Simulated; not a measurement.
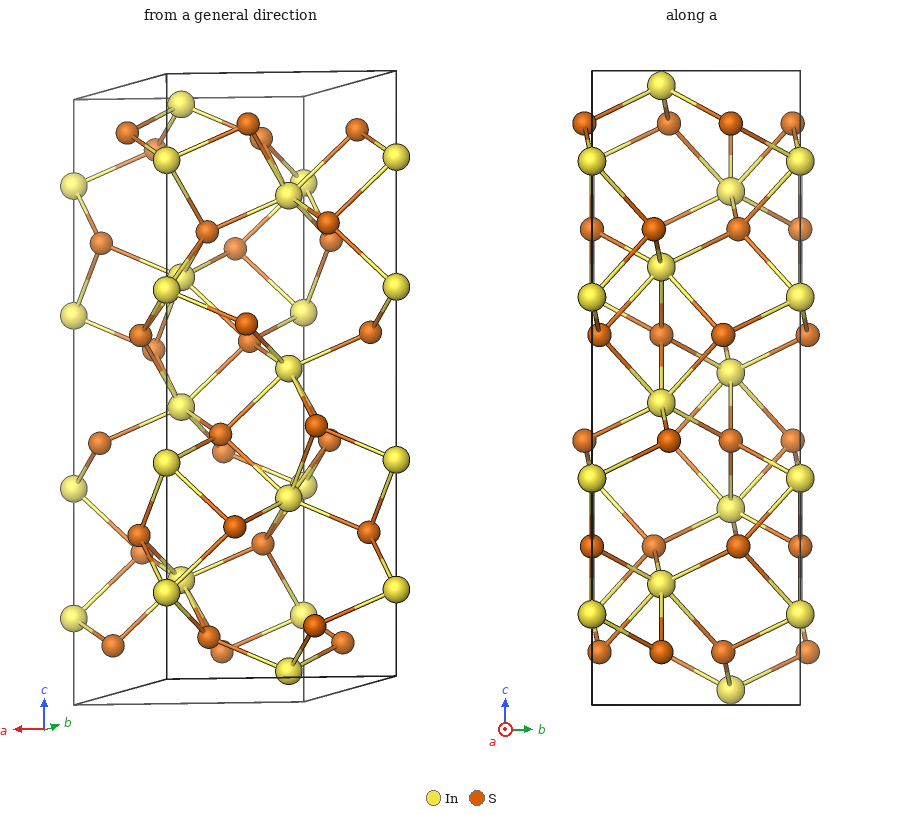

Drawn in the ball-and-stick manner and seen from a general direction and along the a axis. The lines enclose the conventional unit cell; boundary atoms appear with their images.

The composition is In₂S₃.

Which textbook structure type do you recognise?

Corundum.

What are the neighbours of S?

Four In.

How many neighbours does In have, and of what kind?

Six S in a distorted octahedral arrangement.

Provenance: a structure based on an entry of the Crystallography Open Database. It was relaxed at fixed volume with DFT PBE, scalar-relativistic, plane waves, PAW.

At this level of theory the cell isn't at rest (compressed, at 8 GPa), so its distances can differ from those at equilibrium, the more so the softer the solid.

Time and hardware: the PBE fixed-volume relaxation behind this (10 atoms in its input) took 74 s of wall time on 2 threads of Arm Neoverse V1, with a peak memory of 0.67 GiB. The host was shared with other jobs. The program was a development build.
